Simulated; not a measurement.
Consider H₅PbCBr₃N₂.

Input

```
crystal:
  lattice:
    - [6.011360908, 0.0, 0.0]
    - [0.0, 6.1174667292, 0.0]
    - [0.0, 0.0, 5.9022598659]
  atoms:
    - { symbol: H, position: [0.5, 0.7069872057, 0.259086913] }
    - { symbol: H, position: [0.5, 0.2930127943, 0.259086913] }
    - { symbol: H, position: [0.5, 0.5, 0.7152855341] }
    - { symbol: H, position: [0.5, 0.1762827051, 0.5277351769] }
    - { symbol: H, position: [0.5, 0.8237172949, 0.5277351769] }
    - { symbol: Pb, position: [0.0, 0.0, 0.9505540709] }
    - { symbol: C, position: [0.5, 0.5, 0.5315471935] }
    - { symbol: Br, position: [0.0, 0.5, 0.9641270813] }
    - { symbol: Br, position: [0.0, 0.0, 0.4506363042] }
    - { symbol: Br, position: [0.5, 0.0, 0.923531867] }
    - { symbol: "N", position: [0.5, 0.3112331579, 0.4295923848] }
    - { symbol: "N", position: [0.5, 0.6887668421, 0.4295923848] }
kpoints:
  mp_grid: { grid: [4, 4, 4] }
  band_path:
    path:
      - [0.0, 0.0, 0.0]
      - [0.5, 0.0, 0.0]
      - [0.5, 0.5, 0.0]
      - [0.0, 0.5, 0.0]
      - [0.0, 0.0, 0.5]
      - [0.5, 0.0, 0.5]
      - [0.5, 0.5, 0.5]
      - [0.0, 0.5, 0.5]
    npoints: 1
hamiltonian:
  xc: pbe
scf:
  occupations: { method: fixed }
  n_extra_bands: 14
magnetization:
  noncollinear: true
  spin_orbit: true
output:
  forces: true
  stress: true
  eigenvalues: true
  write_density: true
  write_potential: true
  elf: true
  volumetric_format: npy
```

Below, planes, directions and counts refer to the conventional cell (a = 6.01 Å, b = 6.12 Å, c = 5.90 Å, α = 90.00°, β = 90.00°, γ = 90.00°).

Space group Pmm2; a cell that goes back to a database of computed crystals (as listed there, or changed since), not necessarily the ambient phase; started from the database structure prototype, which need not be the ambient phase; not relaxed (largest force 0.3 eV/Å).

Level of theory: DFT, PBE with spin-orbit coupling, plane waves, PAW.

Q: What will maps of the valence pseudo-density and electron localisation function show?

A: C–H (1.08 Å): ρ is about 2.1 e/Å³ halfway; the ELF is about 1 at the midpoint: an ordinary covalent bond to hydrogen.
Pb–Br (2.95 Å): ρ is about 0.24 e/Å³ halfway; the ELF is about 0.25 at the midpoint.

Q: Does the calculation make it a metal, or give it a gap?

A: It is gapped, with a Kohn–Sham gap of 0.57 eV at the computed k-points, an upper bound to the gap of this method.

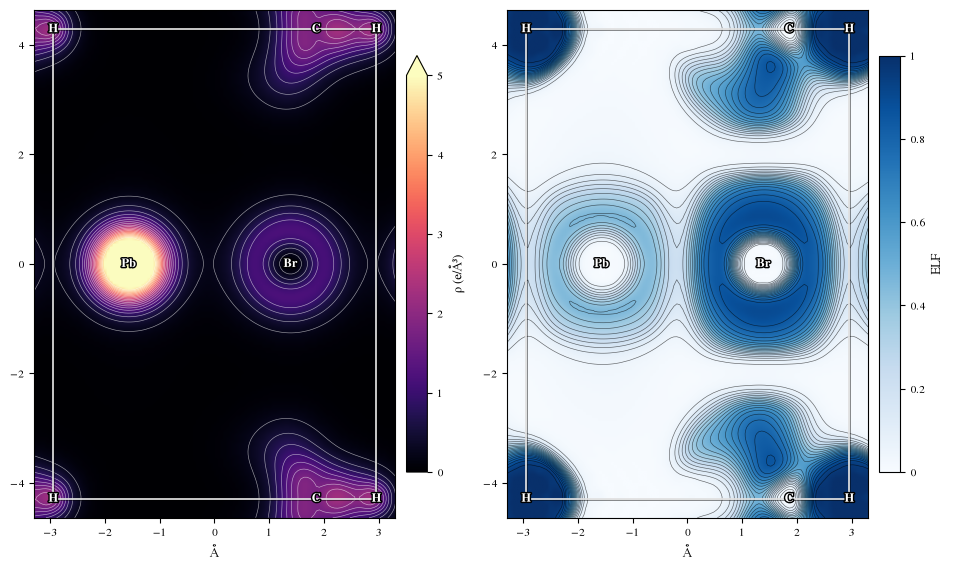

Computed valence pseudo-density and electron localisation function on the (110) plane of the conventional cell, in this order. Atoms just off the plane (N, 0.8 Å away) can leave unmarked features too.

In a PAW calculation such maps are meaningful between the atoms, not at the nuclei.

The run behind this (12 atoms in its input) took 28 s on one NVIDIA H100 GPU, with 2 threads of AMD EPYC 7R13 (Zen 3). The host was shared with other jobs. The program was a development build.
